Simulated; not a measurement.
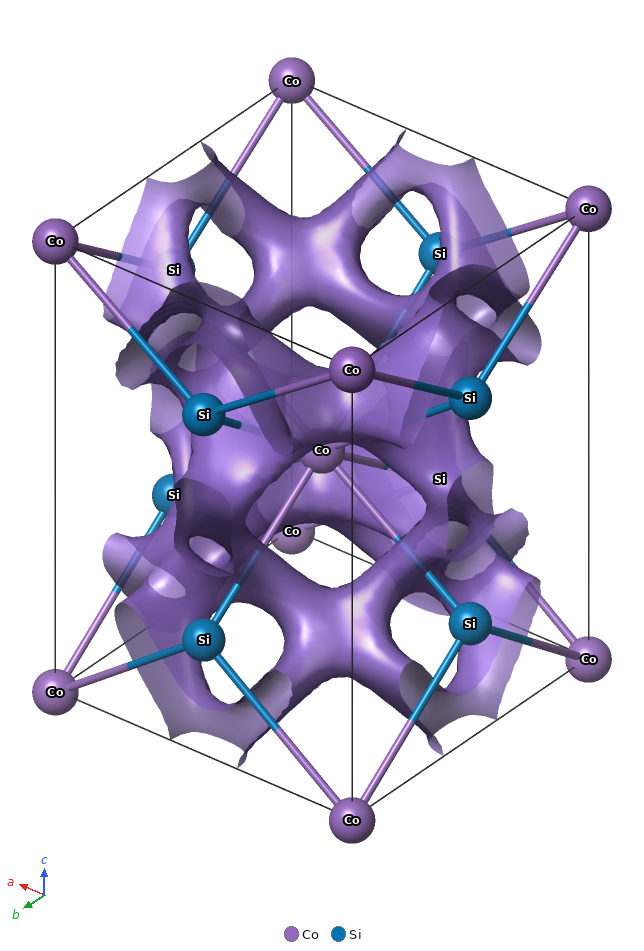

*CoSi$_{2}$. Isosurface of the ELF at 0.6 (purple), seen at an oblique angle. Core shells and regions of very low density are left out. Sticks mark near contacts.*

Space group I4mm; changed on purpose from its base cell (mode 4 frozen in at -0.022 Å, equal normal strain along x, y and z -0.0250); not relaxed (largest force 0.7 eV/Å); computed pressure about 18 GPa in this cell; computed without spin polarisation; PAW files of the earlier set (soft_1).

The calculation used an electronic-structure code, DFT PBEsol, scalar-relativistic, plane waves, PAW.

```cif
data_structure
_symmetry_space_group_name_H-M 'P 1'
_symmetry_Int_Tables_number 1
_cell_length_a 3.6627
_cell_length_b 3.6627
_cell_length_c 5.1799
_cell_angle_alpha 90.000
_cell_angle_beta 90.000
_cell_angle_gamma 90.000
_cell_volume 69.49
loop_
_atom_site_label
_atom_site_type_symbol
_atom_site_fract_x
_atom_site_fract_y
_atom_site_fract_z
_atom_site_occupancy
Co1 Co 0.50000 0.50000 0.49598 1
Co2 Co 0.00000 0.00000 0.99598 1
Si1 Si 0.50000 0.00000 0.25422 1
Si2 Si 0.00000 0.50000 0.75422 1
Si3 Si 0.50000 0.00000 0.75422 1
Si4 Si 0.00000 0.50000 0.25422 1
```

**Where are the electrons localised?**

The surface consists of one network that runs through the whole crystal, counted in one cell of 6 atoms. Regions shared between cells count once.

Values along some short contacts:
Co–Si (2.22 Å): the ELF peaks at about 0.75 between the atoms. Co–Si (2.27 Å): the ELF peaks at about 0.75 between the atoms.

**Metal or insulator at this level of theory?**

It is gapless in this calculation (a metal or semimetal).

The PBEsol single point behind this (3 atoms in its input) took 27 s on 2 threads of Arm Neoverse N1, with a peak memory of 0.49 GiB. Command: `dft run input.yaml --threads 2 --pin off --max-ram 4096MiB --backend cpu --events-out ev --progress --plain --runs-dir out`. The host was shared, so the time is rough. The program was a development build.
